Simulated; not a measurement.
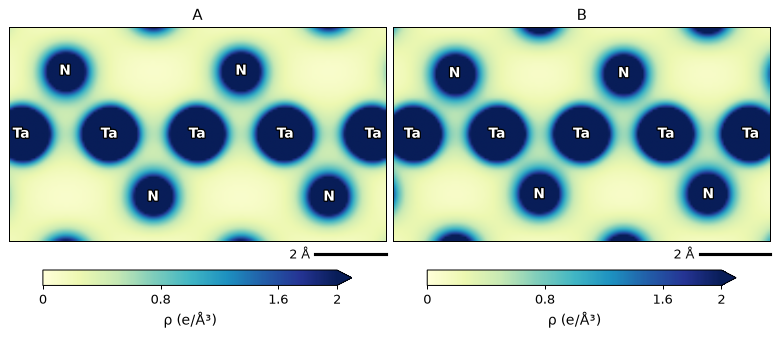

TaN. The valence electron density of two cells that differ in size, on the (110) plane of each (indices in the axes of the calculation cell), at one length scale and on one colour scale: A has 10.5 Å³ an atom and B 9.3.

The calculation used Kohn-Sham DFT of a periodic cell, PBE, built-in PAW.

The density is the valence pseudo-density of a PAW calculation; it isn't the true density close to the nuclei.

The larger cell:

```xyz
4
Lattice="3.1078 0.0000 0.0000 -1.5539 2.6914 0.0000 0.0000 0.0000 5.0145" Properties=species:S:1:pos:R:3 pbc="T T T"
Ta    0.0000    0.0000    0.0000
Ta    0.0000    0.0000    2.5072
N     0.0000    1.7943    1.2536
N     1.5539    0.8971    3.7608
```

The smaller cell: a = 2.986 Å, b = 2.986 Å, c = 4.818 Å, α = 90.00°, β = 90.00°, γ = 120.00°.

Q: What changes from the larger cell to the smaller?

A: From the larger cell to the smaller, the shortest Ta–Ta contact goes from 2.51 to 2.41 Å, and the density at its midpoint from 0.56 to 0.65 e/Å³; Ta–N goes from 2.19 to 2.10 Å, and the density at its midpoint from 0.57 to 0.69 e/Å³; the pressure goes from 32 to 97 GPa.

Timing: of two timed runs behind this (PBE single point; inputs of 4 atoms), the shorter took 2.5 s of wall time and the longer 2.9 s, on one thread of Intel Xeon at 2.3 GHz. Launch command: `dft run input.yaml --threads 1 --pin off --max-ram 3584MiB --backend cpu --events-out ev --progress --plain --runs-dir out`. The hosts were shared, so the times are rough. The program was a development build.
